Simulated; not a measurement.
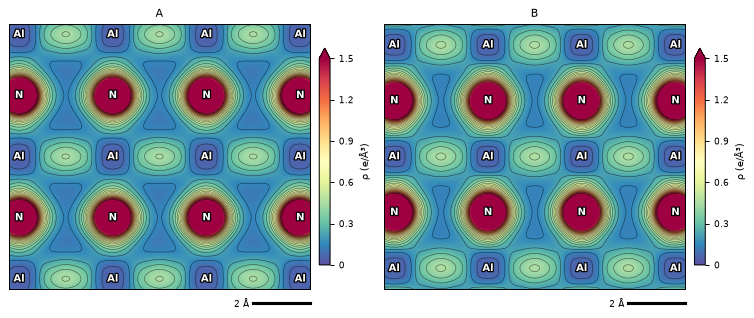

AlN. The valence pseudo-density of two cells that differ in size and shape, on the (010) plane of each (indices in the axes of the calculation cell), at one length scale and on one colour scale; one has 9.3 and the other 10.2 Å³ an atom.

Computed with an electronic-structure code, DFT PBEsol, scalar-relativistic, plane waves, PAW.

**Which panel shows the smaller cell, and what does the compression change?**

Panel B is the smaller cell, by 9 % in volume. From the larger cell to the smaller, one Al–N contact goes from 2.15 to 1.97 Å, and the density at its midpoint from 0.41 to 0.58 e/Å³, the ELF there from 0.75 to 0.80; the pressure goes from −6 to 12 GPa; the Kohn–Sham gap goes from 2.9 eV to 3.8 eV.

Timing: two timed runs behind this (PBEsol single point; inputs of 4 atoms) needed 0.78 s of wall time each, on one thread of AMD EPYC 9R45 (Zen 5). The hosts were shared, so the times are rough. The program was a development build.
